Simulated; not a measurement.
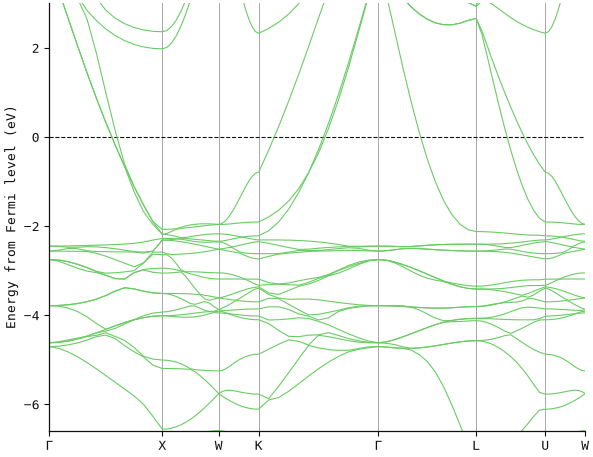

Band structure. Energies are counted from the Fermi level. The path runs straight from each named point to the next.

### Which Bravais lattice do the labels of the path belong to?

A face-centred cubic lattice: the path Γ–X–W–K–Γ–L–U–W runs through the special points of its Brillouin zone.

The input:

```yaml
crystal:
  lattice:
    - [0.0, 2.888010988, 2.888010988]
    - [2.888010988, 0.0, 2.888010988]
    - [2.888010988, 2.888010988, 0.0]
  atoms:
    - { symbol: Cu, position: [0.75, 0.75, 0.75] }
    - { symbol: Cu, position: [0.25, 0.25, 0.25] }
    - { symbol: Cu, position: [0.5, 0.5, 0.5] }
    - { symbol: Al, position: [0.0, 0.0, 0.0] }
kpoints:
  mp_grid: { grid: [8, 8, 8] }
  band_path:
    path:
      - [0.0, 0.0, 0.0]
      - [0.5, 0.0, 0.5]
      - [0.5, 0.25, 0.75]
      - [0.375, 0.375, 0.75]
      - [0.0, 0.0, 0.0]
      - [0.5, 0.5, 0.5]
      - [0.625, 0.25, 0.625]
      - [0.5, 0.25, 0.75]
    npoints: 12
scf:
  occupations: { method: fermi_dirac, width: 0.05 }
hamiltonian:
  xc: pbesol
  pseudopotentials: { kind: all_electron, lapw: { basis_error: 0.002 } }
output:
  forces: true
  stress: true
  eigenvalues: true
```

System: Cu3Al, space group Fm-3m (No. 225), 4 atoms in the primitive cell.

Method: PBEsol, all-electron LAPW, no spin polarisation, no spin-orbit coupling, 8×8×8 k mesh, Fermi-Dirac smearing of 0.05 eV.

### Is there a gap at the Fermi level?

A metal: 3 bands cross the Fermi level along this path.

### On which lines of the path do bands cross the Fermi level?

Bands cross the Fermi level on Γ–X, K–Γ, Γ–L and L–U, and not on X–W, W–K and U–W.

The cell comes from a database of computed structures, and whether it is the stable form of this composition wasn't checked. Bands are joined in order of energy, so crossings between the computed points show as kinks or gaps.

Timing: the PBEsol band structure behind this (4 atoms in its input) needed 22 s on 2 threads of Intel Xeon Platinum 8259CL (Skylake/Cascade Lake), with a peak memory of 0.45 GiB. Command: `dft run input.yaml --threads 2 --pin off --max-ram 8192MiB --backend cpu --events-out ev --progress --plain --runs-dir out`. The host was shared, so the time is rough. The program was a development build.
